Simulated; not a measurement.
System: SiTe₂, space group P-3m1 (No. 164).

Structure:
```xyz
3
Lattice="3.8008 0.0000 0.0000 -1.9004 3.2915 0.0000 0.0000 0.0000 7.3061" Properties=species:S:1:pos:R:3 pbc="T T T"
Si    0.0000    0.0000    0.0000
Te    0.0000    2.1944    5.6772
Te    1.9004    1.0972    1.6289
```

Computed with an electronic-structure code: harmonic phonon frequencies at the irreducible points of a q mesh with atoms at rest in the given cell, q in fractions of the reciprocal cell vectors, no long-range term at q = 0, imaginary frequencies are negative, the first points where there are many; plane waves with PAW datasets. Level: PBE, no spin polarisation.

wave cutoff 420 eV; k mesh 12×12×8; occupations Fermi–Dirac; smearing width 0.15 eV; pressure 0 GPa; phonon method linear response; q mesh 2×2×1.

Predict the phonon frequencies at several wave vectors (in fractions of the reciprocal vectors of the given cell).

No frequency is imaginary, so the structure is stable to these displacements at the wave vectors computed. The highest mode among the wave vectors computed lies at 296.8 cm⁻¹, at (0 −0.5 0).

| at | frequency (cm⁻¹) |
| --- | --- |
| (0 0 0) | 0.0 |
| (0 0 0) | 0.0 |
| (0 0 0) | 0.0 |
| (0 0 0) | 79.4 |
| (0 0 0) | 79.4 |
| (0 0 0) | 137.5 |
| (0 0 0) | 195.8 |
| (0 0 0) | 195.8 |
| (0 0 0) | 290.4 |
| (0 −0.5 0) | 58.7 |
| (0 −0.5 0) | 65.5 |
| (0 −0.5 0) | 78.9 |
| (0 −0.5 0) | 93.9 |
| (0 −0.5 0) | 109.7 |
| (0 −0.5 0) | 114.8 |
| (0 −0.5 0) | 213.3 |
| (0 −0.5 0) | 217.8 |
| (0 −0.5 0) | 296.8 |

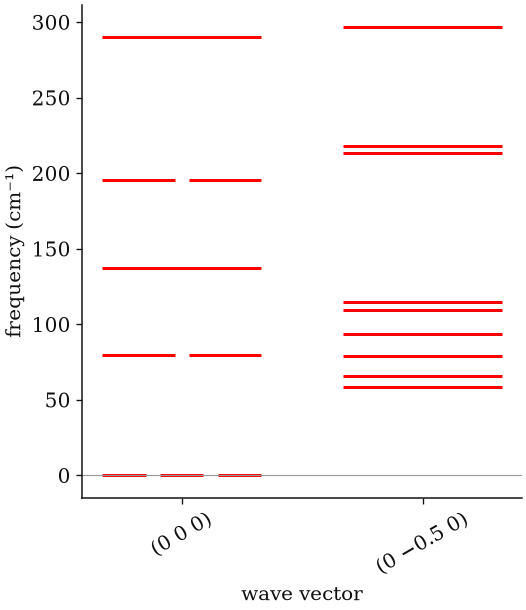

Imaginary frequencies are drawn as negative.

Note: levels loosely converged; metal sensitive to the k mesh; vibrations at or below zero.

A run of the PBE phonon calculation behind this needed 10 min of wall time on one thread of Intel Xeon Platinum 8259CL (Skylake/Cascade Lake), with a peak memory of 1.7 GiB. Command: `dft run input.yaml --threads 1 --pin off --max-ram 2560MiB --backend cpu --events-out ev --progress --plain --runs-dir out`. The host was shared with other jobs. The program was a development build.
